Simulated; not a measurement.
## Run report: AgI, single-point calculation

AgI (4 atoms in the cell), computed with DFT, PBEsol, all-electron LAPW, Dirac equation with spin-orbit coupling; levels at fixed fractional wave vectors of a strained or displaced cell.

The structure derives from an entry of the Crystallography Open Database. It belongs to a series of runs on one base structure; here: under 4 GPa. Figures and captions count atoms from 1; the log counts them from 0 in places.

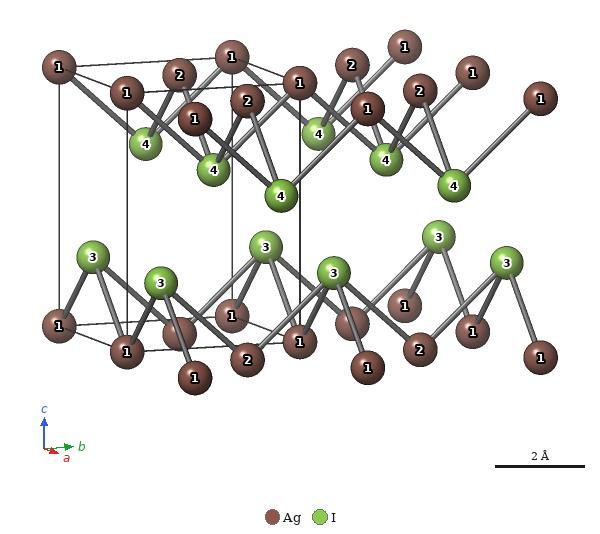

Figure 1. The structure (ball-and-stick view of the cell of the calculation, repeated 2 × 2 × 1, seen slightly off an axis; atoms are numbered from 1 in the order of the input). An atom can appear more than once, as a periodic image.

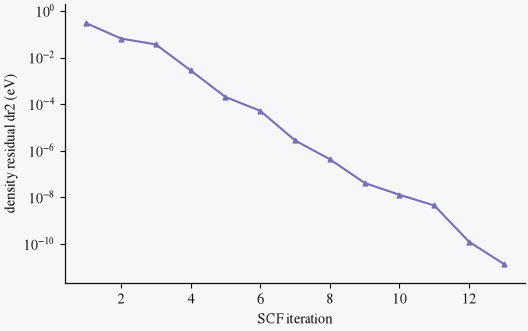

Figure 2. Convergence of the self-consistent field: density residual dr2 against the SCF iteration. The residual falls at every step.

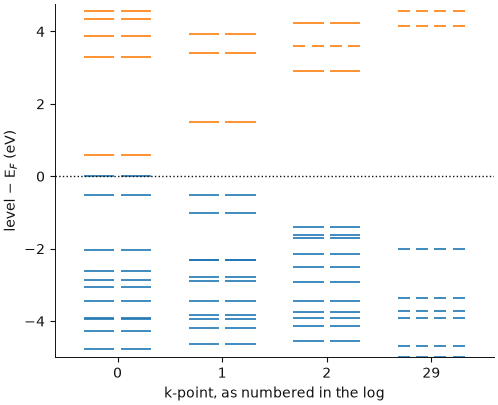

Figure 3. Kohn–Sham levels near the Fermi level (dotted) at the few k-points that the log prints; levels within 0.02 eV of each other stand side by side. Among these points the highest filled and lowest empty levels are 0.59 eV apart, which is the gap on the mesh.

The input and output of the run follow.

## Input file
```yaml
crystal:
  lattice:
    - [4.20368714616, 0.0, 0.0]
    - [0.0, 4.20368714616, 0.0]
    - [0.0, 0.0, 5.92813503661]
  atoms:
    - { symbol: Ag, position: [0.0, 0.0, 0.0] }
    - { symbol: Ag, position: [0.5, 0.5, 0.0] }
    - { symbol: I, position: [0.5, 0.0, 0.31609783743] }
    - { symbol: I, position: [0.0, 0.5, 0.68390216257] }
kpoints:
  mp_grid: { grid: [6, 6, 4] }
scf:
  occupations: { method: fixed }
  convergence: { dr2_threshold: 1.0e-10 }
hamiltonian:
  xc: pbesol
  pseudopotentials: { kind: all_electron, lapw: { basis_error: 0.0005 } }
magnetization:
  noncollinear: true
  spin_orbit: true
output:
  forces: true
  stress: true
  eigenstates:
    kpoints:
      - [0.0, 0.0, 0.0]
      - [0.0, 0.0, -0.5]
      - [-0.5, -0.5, 0.0]
      - [-0.5, -0.5, -0.5]
      - [0.0, -0.5, -0.5]
      - [-0.5, 0.0, -0.5]
      - [0.0, -0.5, 0.0]
      - [-0.5, 0.0, 0.0]
  eigenvalues: true
```

Launched with:
```bash
dft run input.yaml --threads 1 --pin off --max-ram 3072MiB --backend cpu --events-out ev --progress --plain --runs-dir out
```

## Output
```
LAPW: plane waves up to 8.376 Å⁻¹, error target 5.0e-4 eV per atom; Dirac's equation on spinors; Ag in spheres of 1.423 Å, 19 of its electrons in bands; I in spheres of 1.393 Å, 25 of its electrons in bands (how accurate: hamiltonian.pseudopotentials.lapw.basis_error, Limitations)
Engine: dft, aarch64-unknown-linux-gnu
Pseudopotentials: kind: all_electron
Pseudopotential: Ag, LAPW, valence charge 19, lapw/all_electron/dirac/gaussian/Ag, Dirac's equation, gaussian nucleus
Pseudopotential: I, LAPW, valence charge 25, lapw/all_electron/dirac/gaussian/I, Dirac's equation, gaussian nucleus
Functional definition: PBEsol
  exchange = pbesol_x
  correlation = pbesol_c
davidson cushion auto → on  (no smearing: the cushion is to keep the highest requested band from converging to the state above it; pin scf.eigensolver.cushion to override)
non-collinear run that drives no moment, with spin-orbit: no starting moment large enough to seed its density (crystal.atoms[].spin), no starting occupations that ask for one, no magnetisation constraint and no magnetic field, so the semilocal B_xc is pinned to zero
Crystal: 4 atoms, lattice volume = 104.756 Å³
Basis set: ecut = 267.3210111108902 eV, 1055 PW (Γ), exchange–correlation at level 2
Bands: 106, of which v1, the nominal top of the filled ones, is band 88 counted from 1 (87 counted from 0)
Symmetry: 16 space group operations + 16 with time reversal
Magnetic group: BNS 129.412 (UNI 1072), of the structure as read, at distance tolerance 4.7e-5 Å
k-points: 30 of 144
Non-local potential: Ag, projectors of the file, none
Non-local potential: I, projectors of the file, none
Initial density: superposition of atomic densities (chi_scale 0.1, normalization cell, long waves kept (reshape's long-wave potential 0.11 eV rms))
Initial wavefunctions: plane waves of lowest kinetic energy (no species holds an atomic orbital)
Functional: x = pbesol(κ = 0.804, μ = 0.12345679012345678), c = pbesol(β = 0.046)
iter 1 solved again at ethr=3.36e-4 eV; its pass at ethr=1.00e-1 eV (dr2=2.96e-1 eV) is discarded
SCF iter   1: F=—  HF=-676508.807158 eV  |F-HF|=—  |Δ(HF+E_count)|=         —  Δρ=1.34e-2  dr2=2.98e-1  dr2_m=0.00e0 (ungated)  ethr=3.36e-4  |M|=0.00e0 ∫|m|=0.00e0 μB  β_m=0.30  ⟨swp⟩=3.0  Hψ=20953  notcnv=0
preconditioner: auto → Resta (q_TF=auto, 2.650 Å⁻¹)  ε∞=5.4  [insulator: Δε(μ)=0.503 eV  Ē_g=10.396 eV  n_scr=36 (ndim 8)  ℏωp=21.8 eV  f_vac=0.095  ε∞_Penn≈5.4]
spin=Noncollinear: Resta preconditioning applied to the charge; magnetization (m_x, m_y, m_z) channels mix plain (no charge-response kernel on spin).
SCF iter   2: F=—  HF=-676508.497117 eV  |F-HF|=—  |Δ(HF+E_count)|=   3.10e-1  Δρ=7.07e-3  dr2=6.52e-2  dr2_m=0.00e0 (ungated)  ethr=3.36e-4  |M|=0.00e0 ∫|m|=0.00e0 μB  β_m=0.33  ⟨swp⟩=3.0  Hψ=9826  notcnv=0  defer=2
SCF iter   3: F=—  HF=-676508.477239 eV  |F-HF|=—  |Δ(HF+E_count)|=         —  Δρ=5.00e-3  dr2=3.64e-2  dr2_m=0.00e0 (ungated)  ethr=7.41e-5  |M|=0.00e0 ∫|m|=0.00e0 μB  β_m=0.59  ⟨swp⟩=2.0  Hψ=9672  notcnv=0
the basis was enlarged: its passes take 2.0 MiB over the memory plan, 1 of 1 planned eigensolver slots
iter 4 solved again at ethr=3.18e-6 eV; its pass at ethr=4.13e-5 eV (dr2=2.80e-3 eV) is discarded
SCF iter   4: F=—  HF=-676508.466262 eV  |F-HF|=—  |Δ(HF+E_count)|=   1.10e-2  Δρ=1.13e-3  dr2=2.80e-3  dr2_m=0.00e0 (ungated)  ethr=3.18e-6  |M|=0.00e0 ∫|m|=0.00e0 μB  β_m=0.74  ⟨swp⟩=2.0  Hψ=16702  notcnv=0
SCF iter   5: F=—  HF=-676508.466167 eV  |F-HF|=—  |Δ(HF+E_count)|=   9.49e-5  Δρ=3.15e-4  dr2=2.02e-4  dr2_m=0.00e0 (ungated)  ethr=3.18e-6  |M|=0.00e0 ∫|m|=0.00e0 μB  β_m=0.74  ⟨swp⟩=3.0  Hψ=9998  notcnv=0
SCF iter   6: F=—  HF=-676508.466169 eV  |F-HF|=—  |Δ(HF+E_count)|=   2.04e-6  Δρ=1.49e-4  dr2=5.16e-5  dr2_m=0.00e0 (ungated)  ethr=2.30e-7  |M|=0.00e0 ∫|m|=0.00e0 μB  β_m=0.76  ⟨swp⟩=3.0  Hψ=10001  notcnv=0
SCF iter   7: F=—  HF=-676508.466171 eV  |F-HF|=—  |Δ(HF+E_count)|=   2.23e-6  Δρ=3.80e-5  dr2=2.76e-6  dr2_m=0.00e0 (ungated)  ethr=5.87e-8  |M|=0.00e0 ∫|m|=0.00e0 μB  β_m=0.88  ⟨swp⟩=3.0  Hψ=10164  notcnv=0
SCF iter   8: F=—  HF=-676508.466174 eV  |F-HF|=—  |Δ(HF+E_count)|=   2.59e-6  Δρ=1.17e-5  dr2=4.31e-7  dr2_m=0.00e0 (ungated)  ethr=3.13e-9  |M|=0.00e0 ∫|m|=0.00e0 μB  β_m=0.92  ⟨swp⟩=3.5  Hψ=10669  notcnv=0
SCF iter   9: F=—  HF=-676508.466174 eV  |F-HF|=—  |Δ(HF+E_count)|=   5.69e-8  Δρ=4.42e-6  dr2=4.14e-8  dr2_m=0.00e0 (ungated)  ethr=4.90e-10  |M|=0.00e0 ∫|m|=0.00e0 μB  β_m=0.86  ⟨swp⟩=3.0  Hψ=10302  notcnv=0
SCF iter  10: F=—  HF=-676508.466174 eV  |F-HF|=—  |Δ(HF+E_count)|=   8.03e-9  Δρ=2.39e-6  dr2=1.29e-8  dr2_m=0.00e0 (ungated)  ethr=4.70e-11  |M|=0.00e0 ∫|m|=0.00e0 μB  β_m=0.91  ⟨swp⟩=3.0  Hψ=10198  notcnv=0
SCF iter  11: F=—  HF=-676508.466174 eV  |F-HF|=—  |Δ(HF+E_count)|=   7.45e-9  Δρ=1.30e-6  dr2=4.48e-9  dr2_m=0.00e0 (ungated)  ethr=1.47e-11  |M|=0.00e0 ∫|m|=0.00e0 μB  β_m=0.79  ⟨swp⟩=3.3  Hψ=10474  notcnv=0
SCF iter  12: F=—  HF=-676508.466174 eV  |F-HF|=—  |Δ(HF+E_count)|=  9.31e-10  Δρ=2.53e-7  dr2=1.24e-10  dr2_m=0.00e0 (ungated)  ethr=1.26e-11 (applied; sched 5.09e-12)  |M|=0.00e0 ∫|m|=0.00e0 μB  β_m=0.78  ⟨swp⟩=3.0  Hψ=10188  notcnv=0
SCF iter  13: F=-676508.466174 eV  HF=-676508.466174 eV  |F-HF|=4.66e-10  |Δ(HF+E_count)|=  4.66e-10  Δρ=9.23e-8  dr2=1.38e-11  dr2_m=0.00e0 (ungated)  ethr=1.18e-11 (applied; sched 1.00e-12)  |M|=0.00e0 ∫|m|=0.00e0 μB  ⟨swp⟩=2.0  Hψ=9672  notcnv=0
SCF 1 converged in 13 iterations: F = -676508.466174 eV  dr2 = 1.38e-11
NSCF: frozen V_eff on 8 k-points
SCF converged after 13 iterations
Magnetization: |M| = 0.0000 μB,  M = (+0.0000, +0.0000, +0.0000) μB
Absolute magnetization: 0.0000 μB (∫|m|)
  site 0: m = (+0.0000, +0.0000, +0.0000) μB, |m| = 0.0000 μB  (R = 1.42 Å)
  site 1: m = (+0.0000, +0.0000, +0.0000) μB, |m| = 0.0000 μB  (R = 1.42 Å)
  site 2: m = (+0.0000, +0.0000, +0.0000) μB, |m| = 0.0000 μB  (R = 1.39 Å)
  site 3: m = (+0.0000, +0.0000, +0.0000) μB, |m| = 0.0000 μB  (R = 1.39 Å)
Free energy (F): -676508.466174 eV
Harris-Foulkes:  -676508.466174 eV  (|F-HF|=4.66e-10)
Internal energy: -676508.466174 eV  (E = F + TS)
E sigma→0 (E₀):  -676508.466174 eV
Fermi energy:    12.875573 eV
--- Per-component energies (eV) ---
  E_band       = -3165.796369
  E_kinetic    = 713090.379563
  E_xc         = -17724.510217
  E_electrostatic = -1371874.335520  (all electrons and nuclei)
  E_smearing   = -0.000000  (= −TS)
  E_closure    = 0.000000  (closes the sum)
  E_atoms      = -676497.685431  (free atoms, spherical and without spin; not in F)
  Σ components = -676508.466174   (vs F -676508.466174, Δ=0.00e0)
  Basis errors (estimates in eV, not in F): energy 2.1e-4 per atom: plane waves 1.9e-4 (1.1e-4 summed), levels above the bands 0.0e0, relativity 5.3e-8, radial functions 2.1e-5, core shells 7.5e-7; eigenvalues (radial functions only) 5.1e-7; not estimated: angular momenta, meshes, grids; target (lapw.basis_error) 5.0e-4; muffin-tin radii Ag 1.423 Å, I 1.393 Å
--- Forces (eV/Å), atoms counted from 1 ---
  atom   1  Ag     0.00000000     0.00000000    -0.00000000
  atom   2  Ag     0.00000000     0.00000000     0.00000000
  atom   3  I      0.00000000     0.00000000     0.02785268
  atom   4  I     -0.00000000     0.00000000    -0.02785268
  max |Σ_I F_I| component: 6.94e-18 eV/Å
--- Stress (GPa, compression-positive) ---
        3.998770       0.000000       0.000000
        0.000000       3.998770       0.000000
        0.000000       0.000000       4.132001
  P = ⅓ Tr σ = 4.0432 GPa (40.432 kbar)
--- Band table (eV; the first three rows and the last of 30) ---
  k-point 0: bands = ["-162.5879", "-162.5879", "-162.5879", "-162.5879", "-117.3400", "-117.3400", "-117.3400", "-117.3400", "-106.3886", "-106.3886", "-106.3886", "-106.3886", "-106.3468", "-106.3468", "-106.3468", "-106.3468", "-78.7894", "-78.7894", "-78.7816", "-78.7816", "-45.8853", "-45.8853", "-45.8580", "-45.8580", "-40.7981", "-40.7981", "-40.7551", "-40.7551", "-40.7419", "-40.7419", "-40.7331", "-40.7331", "-33.6708", "-33.6708", "-33.6699", "-33.6699", "-33.6222", "-33.6222", "-33.6214", "-33.6214", "-31.9586", "-31.9586", "-31.9583", "-31.9583", "-31.9399", "-31.9399", "-31.9375", "-31.9375", "-31.8955", "-31.8955", "-31.8950", "-31.8950", "-1.3115", "-1.3115", "-0.2026", "-0.2026", "6.3681", "6.3681", "7.2080", "7.2080", "7.3657", "7.3657", "7.3939", "7.3939", "7.4292", "7.4292", "8.1069", "8.1069", "8.6117", "8.6117", "8.9356", "8.9356", "8.9591", "8.9591", "9.4219", "9.4219", "9.8244", "9.8244", "10.0058", "10.0058", "10.2711", "10.2711", "10.8322", "10.8322", "12.3458", "12.3458", "12.8756", "12.8756", "13.4642", "13.4642", "16.1686", "16.1686", "16.7397", "16.7397", "17.2285", "17.2285", "17.4478", "17.4478", "18.4997", "18.4997", "21.2540", "21.2540", "21.9449", "21.9449", "22.7126", "22.7126"]
  k-point 1: bands = ["-162.5879", "-162.5879", "-162.5879", "-162.5879", "-117.3400", "-117.3400", "-117.3400", "-117.3400", "-106.3886", "-106.3886", "-106.3886", "-106.3886", "-106.3468", "-106.3468", "-106.3468", "-106.3468", "-78.7894", "-78.7894", "-78.7816", "-78.7816", "-45.8853", "-45.8853", "-45.8580", "-45.8580", "-40.7981", "-40.7981", "-40.7551", "-40.7551", "-40.7419", "-40.7419", "-40.7331", "-40.7331", "-33.6709", "-33.6709", "-33.6699", "-33.6699", "-33.6223", "-33.6223", "-33.6213", "-33.6213", "-31.9586", "-31.9586", "-31.9583", "-31.9583", "-31.9399", "-31.9399", "-31.9375", "-31.9375", "-31.8956", "-31.8956", "-31.8949", "-31.8949", "-1.2105", "-1.2105", "-0.3379", "-0.3379", "6.4500", "6.4500", "7.1097", "7.1097", "7.2914", "7.2914", "7.3091", "7.3091", "7.3664", "7.3664", "8.2449", "8.2449", "8.6915", "8.6915", "8.9469", "8.9469", "9.0532", "9.0532", "9.4313", "9.4313", "9.9861", "9.9861", "10.0992", "10.0992", "10.5553", "10.5553", "10.5761", "10.5761", "11.8716", "11.8716", "12.3562", "12.3562", "14.3684", "14.3684", "16.2713", "16.2713", "16.7924", "16.7924", "17.6373", "17.6373", "17.8584", "17.8584", "17.8594", "17.8594", "19.6833", "19.6833", "22.4084", "22.4084", "22.5174", "22.5174"]
  k-point 2: bands = ["-162.5879", "-162.5879", "-162.5879", "-162.5879", "-117.3400", "-117.3400", "-117.3400", "-117.3400", "-106.3886", "-106.3886", "-106.3886", "-106.3886", "-106.3468", "-106.3468", "-106.3468", "-106.3468", "-78.7894", "-78.7894", "-78.7816", "-78.7816", "-45.8853", "-45.8853", "-45.8580", "-45.8580", "-40.7981", "-40.7981", "-40.7551", "-40.7551", "-40.7419", "-40.7419", "-40.7331", "-40.7331", "-33.6709", "-33.6709", "-33.6698", "-33.6698", "-33.6224", "-33.6224", "-33.6212", "-33.6212", "-31.9587", "-31.9587", "-31.9582", "-31.9582", "-31.9399", "-31.9399", "-31.9375", "-31.9375", "-31.8957", "-31.8957", "-31.8948", "-31.8948", "-1.0653", "-1.0653", "-0.5169", "-0.5169", "6.5770", "6.5770", "6.9674", "6.9674", "7.1915", "7.1915", "7.2370", "7.2370", "7.3665", "7.3665", "8.3376", "8.3376", "8.7542", "8.7542", "8.9570", "8.9570", "9.1238", "9.1238", "9.4388", "9.4388", "9.9696", "9.9696", "10.3607", "10.3607", "10.7167", "10.7167", "11.1686", "11.1686", "11.2418", "11.2418", "11.4789", "11.4789", "15.7709", "15.7709", "16.4694", "16.4694", "16.4761", "16.4761", "17.1166", "17.1166", "18.1309", "18.1309", "18.3285", "18.3285", "18.3518", "18.3518", "21.4677", "21.4677", "21.6720", "21.6720"]
  k-point 29: bands = ["-162.5879", "-162.5879", "-162.5879", "-162.5879", "-117.3400", "-117.3400", "-117.3400", "-117.3400", "-106.3886", "-106.3886", "-106.3886", "-106.3886", "-106.3468", "-106.3468", "-106.3468", "-106.3468", "-78.7855", "-78.7855", "-78.7855", "-78.7855", "-45.8719", "-45.8719", "-45.8719", "-45.8719", "-40.7812", "-40.7812", "-40.7812", "-40.7812", "-40.7335", "-40.7335", "-40.7335", "-40.7335", "-33.6703", "-33.6703", "-33.6703", "-33.6703", "-33.6216", "-33.6216", "-33.6216", "-33.6216", "-31.9583", "-31.9583", "-31.9583", "-31.9583", "-31.9387", "-31.9387", "-31.9387", "-31.9387", "-31.8949", "-31.8949", "-31.8949", "-31.8949", "-0.3743", "-0.3743", "-0.3743", "-0.3743", "7.1377", "7.1377", "7.1377", "7.1377", "7.5857", "7.5857", "7.5857", "7.5857", "7.8858", "7.8858", "7.8858", "7.8858", "8.1839", "8.1839", "8.1839", "8.1839", "8.9600", "8.9600", "8.9600", "8.9600", "9.1577", "9.1577", "9.1577", "9.1577", "9.5176", "9.5176", "9.5176", "9.5176", "10.8673", "10.8673", "10.8673", "10.8673", "17.0365", "17.0365", "17.0365", "17.0365", "17.4475", "17.4475", "17.4475", "17.4475", "18.9843", "18.9843", "18.9843", "18.9843", "19.1591", "19.1591", "19.1591", "19.1591", "23.9481", "23.9481"]
```

## Summary

```json
{"quantity": "outcome", "value": "converged"}
{"quantity": "space group (tolerance 0.01 Å)", "value": "P4/nmm (129)"}
{"quantity": "electrons in bands (core shells apart)", "value": "88"}
{"quantity": "free energy", "value": "−676508.4662 eV"}
{"quantity": "Fermi energy", "value": "12.876 eV"}
{"quantity": "gap on the k-point mesh", "value": "0.59 eV"}
{"quantity": "net moment of the cell", "value": "0.00 μB"}
{"quantity": "integrated absolute moment", "value": "0.00 μB"}
{"quantity": "pressure", "value": "4.04 GPa"}
{"quantity": "largest force (length of the vector)", "value": "0.028 eV/Å"}
{"quantity": "hardware", "value": "1 thread of Arm Neoverse V2, 128 GiB of memory available, shared host"}
{"quantity": "wall time", "value": "11 min"}
{"quantity": "peak memory", "value": "1.2 GiB"}
```
